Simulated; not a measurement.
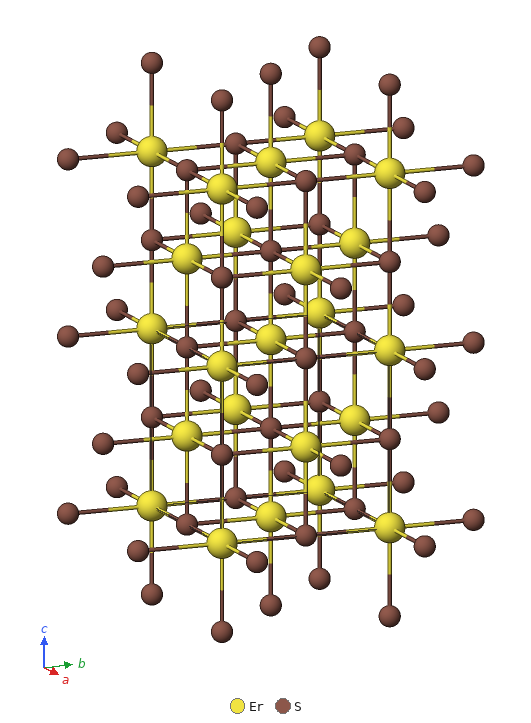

A ball-and-stick picture of a crystal structure, seen slightly off an axis. The picture spans 1×1×2 cells, one conventional unit cell being drawn with solid lines. A few atoms beyond the faces are included. Cell: a = 5.368 Å, b = 5.368 Å, c = 5.368 Å, α = 90.00°, β = 90.00°, γ = 90.00°.

Formula: ErS. The atoms follow space group Fm-3m (No. 225); the Bravais lattice is face-centred cubic. Among the common structure types it is rock salt (NaCl type). There are 8 atoms in the cell: 4 Er, 4 S. About every Er there are six S in an octahedral arrangement at about 2.7 Å. Each S has six Er in an octahedral arrangement at about 2.7 Å. The bonds build a three-dimensional framework.

The initial geometry was a structure as deposited in the Crystallography Open Database. The cell was then strained or its atoms displaced on purpose. It went into a calculation with the program.

At this level of theory the cell isn't at rest (compressed, at 5 GPa), so its distances can differ from those at equilibrium, the more so the softer the solid.

The run behind this (2 atoms in its input) took 69 s on one thread (processor not recorded). The program was a development build.
